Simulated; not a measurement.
**HgPt: one change and its effect**

System: HgPt (P4/mmm, 2 atoms in the cell).
Method of run A: Kohn-Sham DFT of a periodic cell, PBEsol with D3(BJ)-ATM, built-in PAW, no spin polarisation.

The structure derives from an entry of the Crystallography Open Database. Text and figures count atoms from 1; the logs count them from 0 in places.

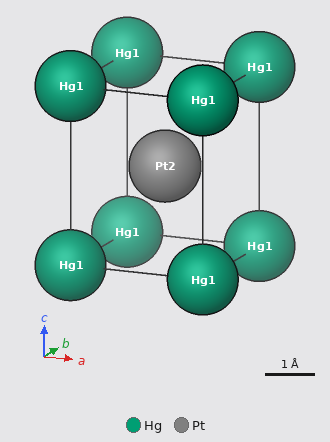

Fig. 1: The structure as given in the input (spheres-only view of the cell of the calculation, seen slightly off an axis; atoms are numbered from 1 in the order of the input). An atom can appear more than once, as a periodic image.

### Input, run A
```yaml
crystal:
  lattice:
    - [2.971, 0.0, 0.0]
    - [0.0, 2.971, 0.0]
    - [0.0, 0.0, 3.825]
  atoms:
    - { symbol: Hg, position: [0.0, 0.0, 0.0] }
    - { symbol: Pt, position: [0.5, 0.5, 0.5] }
hamiltonian:
  xc: pbesol
  pseudopotentials: { kind: paw }
  dispersion: d3bjatm
kpoints:
  mp_grid: { grid: [9, 9, 7] }
scf:
  occupations: { method: fermi_dirac, width: 0.05 }
output:
  forces: true
  stress: true
  eigenvalues: true
relax:
  f_tol: 0.01
  max_steps: 40
  cell: { stress_tol: 0.05 }
```

Launched with:
```bash
dft run input.yaml --threads 2 --pin off --max-ram 5632MiB --backend cpu --events-out ev --progress --plain --runs-dir out
```

Hardware: 2 threads of Arm Neoverse N1, 24 GiB of memory available, shared host.

### Output, shortened to warnings, some set-up lines, iterations and results (run A)
```
Basis set: ecut = 420 eV, 633 PW (Γ), exchange–correlation on 40×40×54 points (8 copies of the dense FFT grid, shifted against one another)
Symmetry: 16 space group operations
k-points: 60 of 567
Initial density: superposition of atomic densities (neutral atoms: chi_scale 0, normalization atom), corrected by the library's trained network
[...]
SCF iter   1: F=—  HF=-26052.993932 eV  |F-HF|=—  |Δ(HF+E_count)|=         —  Δρ=8.79e-3  dr2=3.17e-2  ethr=1.77e-3  ⟨swp⟩=5.3  Hψ=5280  notcnv=0
SCF iter   2: F=—  HF=-26052.988651 eV  |F-HF|=—  |Δ(HF+E_count)|=   5.28e-3  Δρ=3.12e-3  dr2=3.62e-3  ethr=8.35e-5  ⟨swp⟩=2.0  Hψ=2036  notcnv=0  defer=1
SCF iter   3: F=—  HF=-26052.987991 eV  |F-HF|=—  |Δ(HF+E_count)|=   6.60e-4  Δρ=1.09e-3  dr2=3.92e-4  ethr=9.52e-6  ⟨swp⟩=2.0  Hψ=1621  notcnv=0  defer=1
SCF iter   4: F=—  HF=-26052.987904 eV  |F-HF|=—  |Δ(HF+E_count)|=   8.68e-5  Δρ=2.12e-4  dr2=2.92e-5  ethr=1.03e-6  ⟨swp⟩=2.5  Hψ=2228  notcnv=0  defer=1
SCF iter   5: F=—  HF=-26052.987879 eV  |F-HF|=—  |Δ(HF+E_count)|=   2.53e-5  Δρ=5.88e-5  dr2=2.01e-6  ethr=7.69e-8  ⟨swp⟩=1.8  Hψ=1626  notcnv=0  defer=1
[... 29 lines ...]
SCF iter   3: F=—  HF=-26052.988923 eV  |F-HF|=—  |Δ(HF+E_count)|=   2.04e-9  Δρ=1.15e-6  dr2=3.67e-10  ethr=1.76e-11  ⟨swp⟩=3.0  Hψ=2539  notcnv=0
SCF iter   4: F=—  HF=-26052.988923 eV  |F-HF|=—  |Δ(HF+E_count)|=  3.64e-11  Δρ=3.05e-7  dr2=5.81e-11  ethr=1.00e-12  ⟨swp⟩=1.9  Hψ=1787  notcnv=0
SCF iter   5: F=-26052.988923 eV  HF=-26052.988923 eV  |F-HF|=0.00e0  |Δ(HF+E_count)|=  2.91e-11  Δρ=1.36e-7  dr2=1.19e-11  ethr=1.00e-12  ⟨swp⟩=5.0  Hψ=5612  notcnv=0
SCF 5 converged in 5 iterations: F = -26052.988923 eV  dr2 = 1.19e-11
relax step   5: F+E_penalty+E_count = -26052.98892313 eV  Δ(F+E_penalty+E_count) = +9.179e-5 eV  max|allowed force component| = 5.838e-29 eV/Å  Δτ_max = 0.0000 Å  P = +0.012 …
basis re-selected at this cell: Δ(F+E_penalty+E_count) = +9.179e-5 eV, ΔP = +0.002 GPa vs the last step (what re-selecting the basis moved, of the pressure what is left beyond the Pulay correction that the steps carried, after the strain that the cell walked since its last selection, with what the …
SCF converged after 5 iterations
Free energy (F): -26052.988923 eV
Harris-Foulkes:  -26052.988923 eV  (|F-HF|=0.00e0)
Internal energy: -26052.984098 eV  (E = F + TS)
E sigma→0 (E₀):  -26052.986511 eV
Entropy (-TS):   -0.004825 eV (-2.412 meV/atom)
Fermi energy:    21.338611 eV
--- Per-component energies (eV) ---
  E_band       = -423.007795
  E_kinetic    = 1244.474309
  E_local      = -3561.452065  (includes V_loc(G=0)·N_el)
  E_nonlocal   = 279.811759
  E_hartree    = 1456.270271
  E_xc         = -480.528398
  E_vxc        = -565.816123  (∫ρ·V_xc dr)
  E_paw        = -19116.292409  (= ΣΔE_a)
  E_vpaw       = -732.567298  (= ΣTr[D̂ρ^β])
  E_aug_tail   = 0.001115  (compensation charges beyond the density's cutoff)
  E_ewald      = -5874.785890
  E_disp       = -1.098424  (pairwise vdW)
  E_core_change = 0.615632  (= ΣΔE_core)
  E_smearing   = -0.004825  (= −TS)
  E_closure    = 0.000000  (closes the sum)
  Σ components = -26052.988923   (vs F -26052.988923, Δ=0.00e0)
--- Forces (eV/Å), atoms counted from 1 ---
  atom   1  Hg    -0.00000000     0.00000000     0.00000000
  atom   2  Pt     0.00000000    -0.00000000     0.00000000
  max |Σ_I F_I| component: 8.52e-29 eV/Å
--- Stress (GPa, compression-positive) ---
       -0.001936      -0.000000      -0.000000
       -0.000000      -0.001936      -0.000000
       -0.000000      -0.000000       0.040175
  P = ⅓ Tr σ = 0.0121 GPa (0.121 kbar)
--- Relaxed structure (4 steps of the walk, 3 accepted, 1 SCFs on fresh bases) ---
  F+E_penalty+E_count = -26052.98892313 eV   max|allowed force component| = 5.838e-29 eV/Å   (the final SCF, on the basis selected at the relaxed cell)
  cell:  # Å, volume = 33.5237 Å³
    - [2.961257459324573, -1.77037073977221e-34, 0.0]
    - [-1.77037073977221e-34, 2.961257459324573, 0.0]
    - [0.0, 0.0, 3.82295989757048]
  atoms:
    - { symbol: Hg, position: [1.0053823416929744e-87, 1.266099603712999e-37, 0.0] }
    - { symbol: Pt, position: [0.5, 0.5, 0.5000000000000001] }
```

Run B used a changed input.

### The two runs side by side

```tsv
quantity	run A	run B
outcome	converged	converged
free energy per atom (eV)	−13026.4945	−13026.5828
energy per atom, smearing taken to zero (eV)	−13026.4933	−13026.5816
gap on the mesh (eV)	0.00	0.00
pressure (GPa)	0.01	0.00
volume per atom (Å³)	16.76	16.62
largest force (eV/Å)	0.000	0.000
SCF iterations	29	30
irreducible k-points	60	60
wall time (shared host)	11 s	11 s
```

Which change of the input explains these differences?

The change (lines with − go, lines with + come):
```diff
-  dispersion: d3bjatm
+  dispersion: d3bj
```

The total energies belong to different models, so their difference says nothing on which is more stable or more accurate. The volume per atom goes from 16.76 to 16.62 Å³. The SCF takes 30 iterations over all geometry steps against 29.

### Output, shortened to warnings, some set-up lines, iterations and results (run B)
```
Basis set: ecut = 420 eV, 633 PW (Γ), exchange–correlation on 40×40×54 points (8 copies of the dense FFT grid, shifted against one another)
Symmetry: 16 space group operations
k-points: 60 of 567
Initial density: superposition of atomic densities (neutral atoms: chi_scale 0, normalization atom), corrected by the library's trained network
[...]
SCF iter   1: F=—  HF=-26053.166673 eV  |F-HF|=—  |Δ(HF+E_count)|=         —  Δρ=8.79e-3  dr2=3.17e-2  ethr=1.77e-3  ⟨swp⟩=5.3  Hψ=5280  notcnv=0
SCF iter   2: F=—  HF=-26053.161392 eV  |F-HF|=—  |Δ(HF+E_count)|=   5.28e-3  Δρ=3.12e-3  dr2=3.62e-3  ethr=8.35e-5  ⟨swp⟩=2.0  Hψ=2036  notcnv=0  defer=1
SCF iter   3: F=—  HF=-26053.160732 eV  |F-HF|=—  |Δ(HF+E_count)|=   6.60e-4  Δρ=1.09e-3  dr2=3.92e-4  ethr=9.52e-6  ⟨swp⟩=2.0  Hψ=1621  notcnv=0  defer=1
SCF iter   4: F=—  HF=-26053.160645 eV  |F-HF|=—  |Δ(HF+E_count)|=   8.68e-5  Δρ=2.12e-4  dr2=2.92e-5  ethr=1.03e-6  ⟨swp⟩=2.5  Hψ=2228  notcnv=0  defer=1
SCF iter   5: F=—  HF=-26053.160620 eV  |F-HF|=—  |Δ(HF+E_count)|=   2.53e-5  Δρ=5.88e-5  dr2=2.01e-6  ethr=7.69e-8  ⟨swp⟩=1.8  Hψ=1626  notcnv=0  defer=1
[... 30 lines ...]
SCF iter   3: F=—  HF=-26053.165681 eV  |F-HF|=—  |Δ(HF+E_count)|=   2.40e-9  Δρ=2.50e-6  dr2=2.64e-9  ethr=1.10e-10  ⟨swp⟩=3.0  Hψ=2563  notcnv=0
SCF iter   4: F=—  HF=-26053.165681 eV  |F-HF|=—  |Δ(HF+E_count)|=  7.13e-10  Δρ=7.24e-7  dr2=3.26e-10  ethr=6.96e-12  ⟨swp⟩=2.4  Hψ=1913  notcnv=0
SCF iter   5: F=-26053.165681 eV  HF=-26053.165681 eV  |F-HF|=7.28e-12  |Δ(HF+E_count)|=  1.06e-10  Δρ=1.39e-7  dr2=1.02e-11  ethr=1.00e-12  ⟨swp⟩=3.8  Hψ=6161  notcnv=0
SCF 5 converged in 5 iterations: F = -26053.165681 eV  dr2 = 1.02e-11
relax step   5: F+E_penalty+E_count = -26053.16568139 eV  Δ(F+E_penalty+E_count) = +1.915e-4 eV  max|allowed force component| = 3.708e-29 eV/Å  Δτ_max = 0.0000 Å  P = +0.004 …
basis re-selected at this cell: Δ(F+E_penalty+E_count) = +1.915e-4 eV, ΔP = +0.005 GPa vs the last step (what re-selecting the basis moved, of the pressure what is left beyond the Pulay correction that the steps carried, after the strain that the cell walked since its last selection, with what the …
SCF converged after 5 iterations
Free energy (F): -26053.165681 eV
Harris-Foulkes:  -26053.165681 eV  (|F-HF|=7.28e-12)
Internal energy: -26053.160877 eV  (E = F + TS)
E sigma→0 (E₀):  -26053.163279 eV
Entropy (-TS):   -0.004805 eV (-2.402 meV/atom)
Fermi energy:    21.585871 eV
--- Per-component energies (eV) ---
  E_band       = -415.042885
  E_kinetic    = 1244.999692
  E_local      = -3535.860824  (includes V_loc(G=0)·N_el)
  E_nonlocal   = 279.784132
  E_hartree    = 1447.380073
  E_xc         = -480.764349
  E_vxc        = -566.130701  (∫ρ·V_xc dr)
  E_paw        = -19116.315988  (= ΣΔE_a)
  E_vpaw       = -732.596432  (= ΣTr[D̂ρ^β])
  E_aug_tail   = 0.001100  (compensation charges beyond the density's cutoff)
  E_ewald      = -5891.715451
  E_disp       = -1.284894  (pairwise vdW)
  E_core_change = 0.615632  (= ΣΔE_core)
  E_smearing   = -0.004805  (= −TS)
  E_closure    = 0.000000  (closes the sum)
  Σ components = -26053.165681   (vs F -26053.165681, Δ=0.00e0)
--- Forces (eV/Å), atoms counted from 1 ---
  atom   1  Hg    -0.00000000    -0.00000000     0.00000000
  atom   2  Pt    -0.00000000    -0.00000000     0.00000000
  max |Σ_I F_I| component: 7.73e-29 eV/Å
--- Stress (GPa, compression-positive) ---
       -0.006989       0.000000       0.000000
        0.000000      -0.006989       0.000000
        0.000000       0.000000       0.025185
  P = ⅓ Tr σ = 0.0037 GPa (0.037 kbar)
--- Relaxed structure (4 steps of the walk, 3 accepted, 1 SCFs on fresh bases) ---
  F+E_penalty+E_count = -26053.16568139 eV   max|allowed force component| = 3.708e-29 eV/Å   (the final SCF, on the basis selected at the relaxed cell)
  cell:  # Å, volume = 33.2356 Å³
    - [2.952798888276849, 1.1064817123576313e-35, 0.0]
    - [1.1064817123576313e-35, 2.952798888276849, 0.0]
    - [0.0, 0.0, 3.811844479966445]
  atoms:
    - { symbol: Hg, position: [5.064398414851995e-37, 6.330498018564995e-38, 0.0] }
    - { symbol: Pt, position: [0.49999999999999994, 0.49999999999999994, 0.4999999999999999] }
```

For both runs: Spin–orbit coupling is left out, which matters for Hg and Pt.
